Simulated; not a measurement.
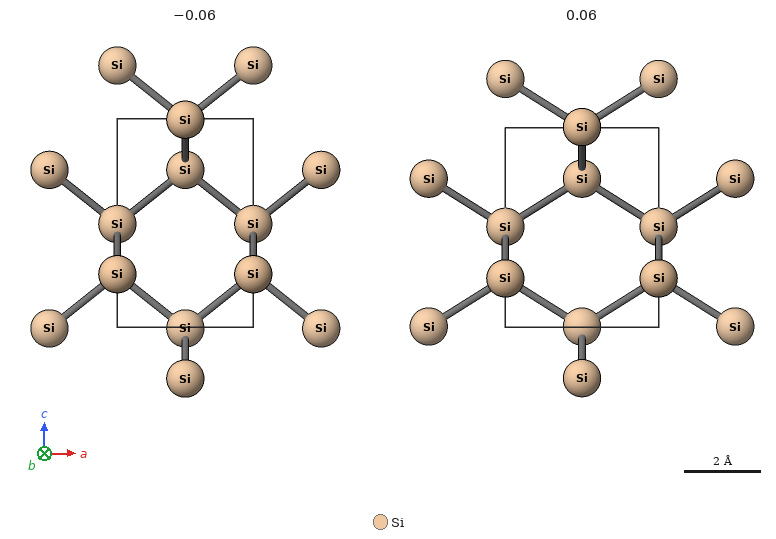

Solid Si (set up in Fd-3m), under uniaxial strain along a (b, c and atoms relaxed), with energies (extrapolated to zero smearing) counted from the relaxed crystal, which is the row at zero; the cubic crystal is set up in a tetragonal cell with a = a(cubic)/√2 and c = a(cubic). The picture shows the first and the last member. Style: ball-and-stick. Shown: the cell of the calculation, along the b axis.

Computed with an electronic-structure code: DFT PBEsol, scalar-relativistic, plane waves, PAW. Set-up: plane-wave cutoff 420 eV; k-point mesh 10 × 10 × 8; occupations gaussian; smearing width 0.02 eV; no spin polarisation; force threshold 0.008 eV/Å.

```tsv
strain	energy (meV/atom)	a (Å)	b (Å)	c (Å)
−0.06	38.49	3.612	3.862	5.547
−0.04	?	?	?	?
−0.02	4.08	3.765	3.848	5.473
0.0	0.00	3.842	3.842	5.434
0.02	3.81	3.919	3.837	5.392
0.04	14.74	3.996	3.833	5.349
0.06	31.80	4.073	3.825	5.302
```

**Estimate the missing row from the others, and compare with the calculation.**

A parabola through three neighbouring rows (−0.06, −0.02, 0.0) gives, with Lagrange weights, (0.3333)(38.49) + (1.0000)(4.08) + (−0.3333)(0.00) = 16.91 meV/atom. The calculation gives 16.82 meV/atom (a = 3.689 Å, b = 3.854 Å, c = 5.511 Å). The estimate is 0.09 meV/atom too high. From the first member to the last: Si–Si 2.310 → 2.404 Å, Si–Si 2.347 → 2.354 Å.

The whole series:

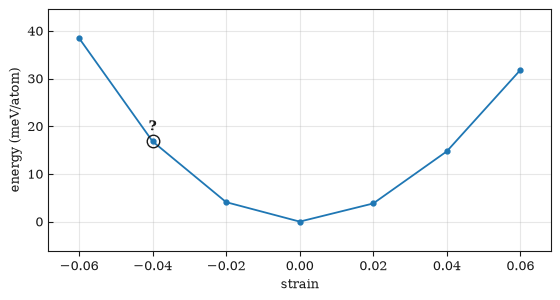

Wall time of the runs with 4 atoms in the input, where recorded: PBEsol single point, 4.3 s on one thread of AMD EPYC 7B13 (Zen 3); PBEsol cell relaxation (6 runs), 97 s to 2 min each on one thread (processor not recorded). This isn't a like-for-like benchmark. Some hosts were shared, so the times are rough. The program was a development build.
